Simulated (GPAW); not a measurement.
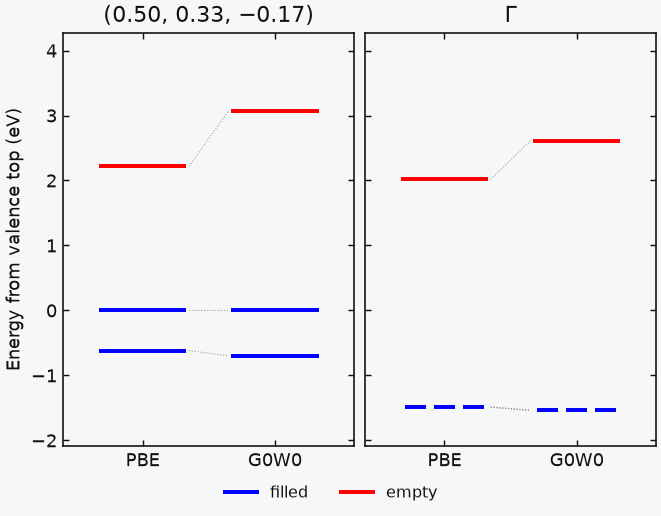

Levels at (0.50, 0.33, −0.17) and Γ in PBE and in G0W0, each set counted from its own valence top. Degenerate partners of corrected states are drawn at the same energy at named points, and can be missing at the others.

System: zincblende YN, space group F-43m (No. 216), 2 atoms in the primitive cell; cubic a = 5.296 Å. Starting point: PBE, GPAW PAW data sets (gpaw-data 1.2.1), no spin polarisation, no spin-orbit coupling, 6×6×6 k mesh, 600 eV cutoff, Fermi-Dirac smearing of 0.001 eV (GPAW 26.7.0). Many-body step: G0W0 with response cutoff 150 eV, frequency model plasmon pole and response bands 154, extrapolated in the response cutoff.

> What does G0W0 do to the gap?

Over the k points that were corrected, the smallest gap goes from 2.02 eV in PBE ((0.50, 0.33, −0.17) to Γ) to 2.61 eV in G0W0 ((0.50, 0.33, −0.17) to Γ), a change of +0.59 eV (+29 %).

> Is the correction a rigid shift of the empty levels?

Counted from the valence top, the lowest empty level moves by +0.85 eV at (0.50, 0.33, −0.17) and +0.59 eV at Γ: a spread of 0.26 eV on a mean of 0.72 eV, so one scissor shift doesn't describe this level. Only two empty levels a point were corrected, so a higher one could drop under them.

> What are the quasiparticle weights at the band edges?

The quasiparticle weight (renormalisation factor) lies between 0.76 and 0.82 for the top filled and first empty levels.

| k point | PBE direct gap (eV) | G0W0 direct gap (eV) |
| --- | --- | --- |
| (0.50, 0.33, −0.17) | 2.22 | 3.07 |
| Γ | 3.51 | 4.15 |

The k mesh is coarse. The quasiparticle gap is taken among the few k points that were corrected. The long-wavelength limit can be off by several per cent where d states take part. The usual form of YN is rocksalt. The mesh is finite, so these values aren't fully converged.

The GPAW run behind this (2 atoms in its input) took 18 min on one thread of Arm Neoverse V1. The host was shared with other jobs, which can slow a run.
